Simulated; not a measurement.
Structure data:

```
Al Sc Ga P
1.0
     7.79215    0.00000    0.00000
     0.00000    7.79215    0.00000
     0.00000    0.00000   11.00400
Al Sc Ga P
8 2 6 16
Cartesian
  5.8428 1.9467 2.7510
  1.9494 5.8455 2.7510
  1.9494 1.9467 2.7510
  5.8428 5.8455 2.7510
  1.9467 5.8428 8.2530
  5.8455 1.9494 8.2530
  5.8455 5.8428 8.2530
  1.9467 1.9494 8.2530
  0.0000 0.0000 0.0000
  3.8961 3.8961 5.5020
  0.0000 0.0000 5.5020
  0.0000 3.8961 5.4943
  0.0000 3.8961 0.0077
  3.8961 3.8961 0.0000
  3.8961 0.0000 10.9963
  3.8961 0.0000 5.5097
  5.8433 3.8961 1.3842
  2.0269 0.0000 1.4358
  5.8449 0.0000 6.8862
  5.7653 0.0000 1.4358
  0.0000 1.9472 4.1178
  3.8961 5.9229 4.0662
  3.8961 1.8692 4.0662
  3.8961 1.9488 9.6198
  1.9472 0.0000 6.8862
  5.9229 3.8961 6.9378
  1.9488 3.8961 1.3842
  1.8692 3.8961 6.9378
  3.8961 5.8433 9.6198
  0.0000 2.0269 9.5682
  0.0000 5.7653 9.5682
  0.0000 5.8449 4.1178
```

### Summarise the structure in words.

The material is ScAl$_{4}$Ga$_{3}$P$_{8}$. Space group I-4m2 (No. 119), lattice body-centred tetragonal. The cell holds 32 atoms (2 Sc, 8 Al, 6 Ga, 16 P), Z = 2. About every Al there are four P in a tetrahedral arrangement at 2.35 to 2.38 Å. The neighbours of Sc are four P in a tetrahedral arrangement at 2.48 Å. Each Ga atom is coordinated by four P in a tetrahedral arrangement at 2.36 to 2.39 Å. P takes two kinds of site: 8i with two Al and two Ga in a tetrahedral arrangement (2.38 Å to Al, 2.39 Å to Ga); 8i with two Al, one Sc and one Ga in a tetrahedral arrangement (2.35 Å to Al, 2.48 Å to Sc, 2.36 Å to Ga). The bonds build a three-dimensional framework.

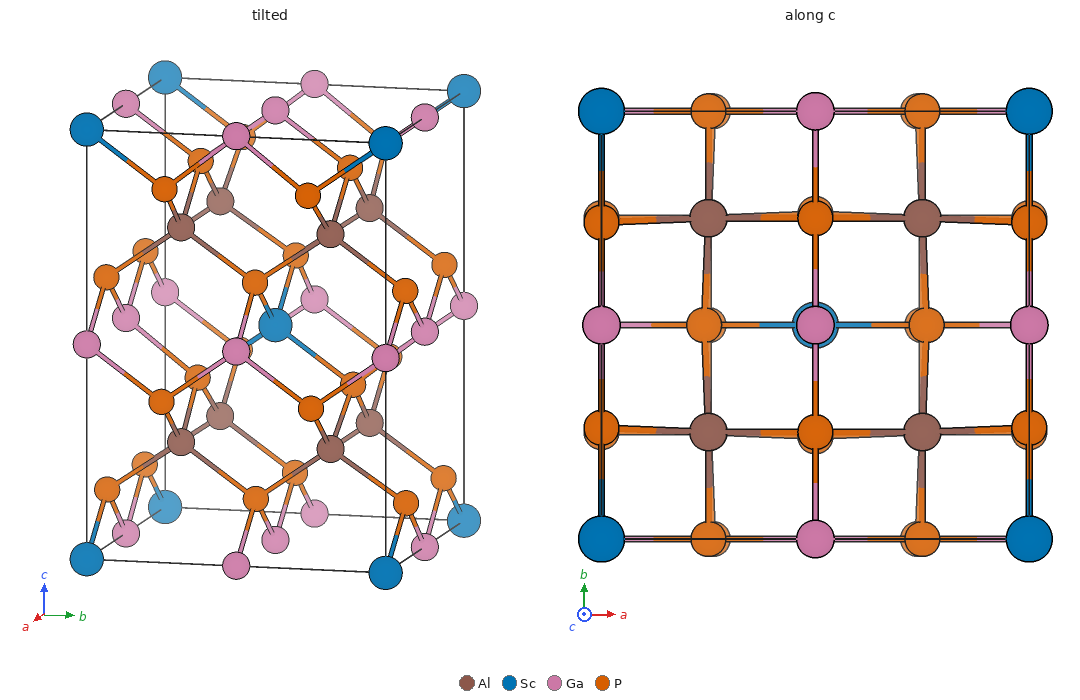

Drawn in the ball-and-stick manner and seen slightly off an axis and along the c axis. Thin lines show the conventional unit cell, with boundary atoms drawn in all their periodic places. Colours: scandium blue, aluminium brown, gallium pink, phosphorus orange.

Starting structure: a structure listed in the Materials Project, repeated into a supercell with a point defect put in. The atoms were relaxed in a fixed cell with the program, DFT PBE, scalar-relativistic, plane waves, PAW.

The PBE relaxation behind this (16 atoms in its input) took 28 s of wall time on 4 threads of Arm Neoverse V2, with a peak memory of 0.92 GiB. Command: `dft run input.yaml --threads 4 --pin off --max-ram 8192MiB --backend cpu --events-out ev --progress --plain --runs-dir out`. The host was shared with other jobs. The program was a development build.
